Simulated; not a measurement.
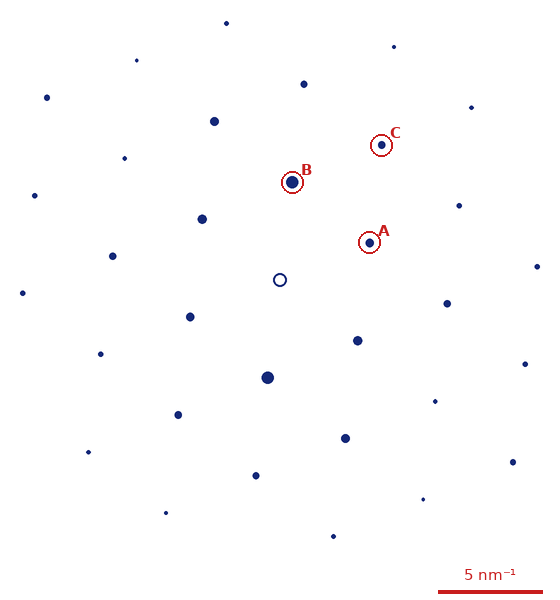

Kinematic zone-axis pattern, calculated for 80 keV electrons with B = 1 Å². The zone axis points towards the electron source and the pattern is seen from the source side.

C, space group P-3m1 (No. 164), a = 2.466 Å, c = 24.114 Å (hexagonal axes). Structure: coordinates from a relaxation with DFT PBE, scalar-relativistic, plane waves, PAW.

```json
{"atom": "C", "site": "2c", "symmetry": "3m.", "x": "0.0000", "y": "0.0000", "z": "0.5908"}
{"atom": "C", "site": "2d", "symmetry": "3m.", "x": "0.3333", "y": "0.6667", "z": "0.4092"}
```

Spot A is indexed 0 -1 0 and spot B 1 -1 -2.

### What are the indices of the remaining marked spot?

C = A + B = 1 -2 -2 (d = 1.227 Å).

### Give [uvw].

The cross product of A and B is parallel to [201]; every spot obeys hu + kv + lw = 0.

### What are the spacings of A and B and the angle between them?

d(A) = 2.136 Å, d(B) = 2.103 Å, and the angle is 60.5°.

Timing: the PBE cell relaxation behind this (4 atoms in its input) took 80 s of wall time on one thread (processor not recorded). The program was a development build.
